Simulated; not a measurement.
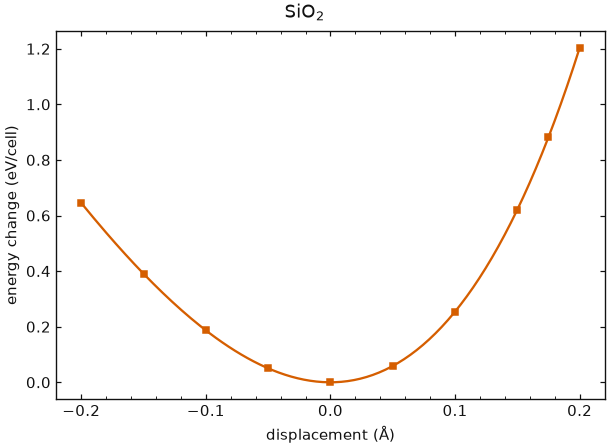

The picture above shows the energy change against displacement for SiO₂, space group P3_121 (No. 152).

Starting cell:
```yaml
crystal:
  lattice:
    - [5.02014, 0.00000, 0.00000]
    - [-2.51007, 4.34757, 0.00000]
    - [0.00000, 0.00000, 5.50896]
  atoms:
    - { symbol: Si, position: [0.47651, 0.00000, 0.33333] }
    - { symbol: Si, position: [0.00000, 0.47651, 0.66667] }
    - { symbol: Si, position: [0.52349, 0.52349, 0.00000] }
    - { symbol: O, position: [0.41446, 0.25578, 0.20544] }
    - { symbol: O, position: [0.74422, 0.15869, 0.53877] }
    - { symbol: O, position: [0.84131, 0.58554, 0.87211] }
    - { symbol: O, position: [0.25578, 0.41446, 0.79456] }
    - { symbol: O, position: [0.15869, 0.74422, 0.46123] }
    - { symbol: O, position: [0.58554, 0.84131, 0.12789] }
```

Calculation: one atom of a crystal moved along a line, all else fixed, by plane-wave density functional theory with PAW datasets, free energies less that of the undisturbed cell, pressure positive in compression; scalar-relativistic. Level: PBE, no spin polarisation.

wave cutoff 420 eV; k mesh 6×6×4; occupations Gaussian; smearing width 0.05 eV; k shift (0, 0, 0) (mesh steps); start relaxed; moved atom 1; direction (−0.5866, 0.6841, −0.4335) (Cartesian unit vector).

From this curve and the settings, what does the calculation give for the force along the direction (sum over moved atoms), pressure and gap on the k mesh at the same points?

The force along the direction (sum over moved atoms) falls from 5.5 eV/Å at displacement −0.200 Å to −14.1 eV/Å at 0.200 Å, and changes sign near 0.000 Å. The pressure goes from 1.632 GPa at displacement −0.200 Å to 3.050 GPa at 0.200 Å, not monotonically, with a low of 0.033 GPa at 0.000 Å. The gap on the k mesh stays open and runs from 5.130 eV at displacement −0.200 Å to 5.278 eV at 0.200 Å, with its largest value, 5.683 eV, at 0.000 Å.

```json
{"displacement (Å)": "-0.200", "force along the direction (sum over moved atoms) (eV/Å)": "5.5", "pressure (GPa)": "1.632", "gap on the k mesh (eV)": "5.130"}
{"displacement (Å)": "-0.150", "force along the direction (sum over moved atoms) (eV/Å)": "4.6", "pressure (GPa)": "1.030", "gap on the k mesh (eV)": "5.339"}
{"displacement (Å)": "-0.100", "force along the direction (sum over moved atoms) (eV/Å)": "3.5", "pressure (GPa)": "0.527", "gap on the k mesh (eV)": "5.510"}
{"displacement (Å)": "-0.050", "force along the direction (sum over moved atoms) (eV/Å)": "1.9", "pressure (GPa)": "0.175", "gap on the k mesh (eV)": "5.632"}
{"displacement (Å)": "0.000", "force along the direction (sum over moved atoms) (eV/Å)": "0.0", "pressure (GPa)": "0.033", "gap on the k mesh (eV)": "5.683"}
{"displacement (Å)": "0.050", "force along the direction (sum over moved atoms) (eV/Å)": "-2.4", "pressure (GPa)": "0.168", "gap on the k mesh (eV)": "5.629"}
{"displacement (Å)": "0.100", "force along the direction (sum over moved atoms) (eV/Å)": "-5.5", "pressure (GPa)": "0.656", "gap on the k mesh (eV)": "5.533"}
{"displacement (Å)": "0.150", "force along the direction (sum over moved atoms) (eV/Å)": "-9.3", "pressure (GPa)": "1.584", "gap on the k mesh (eV)": "5.415"}
{"displacement (Å)": "0.175", "force along the direction (sum over moved atoms) (eV/Å)": "-11.6", "pressure (GPa)": "2.243", "gap on the k mesh (eV)": "5.349"}
{"displacement (Å)": "0.200", "force along the direction (sum over moved atoms) (eV/Å)": "-14.1", "pressure (GPa)": "3.050", "gap on the k mesh (eV)": "5.278"}
```

Run times: 10 of the runs behind this (PBE single point; inputs of 9 atoms) needed 5.6 to 8.8 s of wall time each (median 6.6 s), on 2 threads of Intel Xeon 6975P-C (Granite Rapids) or Intel Xeon at 2.5 GHz (Skylake/Cascade Lake). Launch command: `dft run input.yaml --threads 2 --pin off --max-ram 5120MiB --backend cpu --events-out ev --progress --plain --runs-dir out`. The hosts were shared, so the times are rough. The program was a development build.
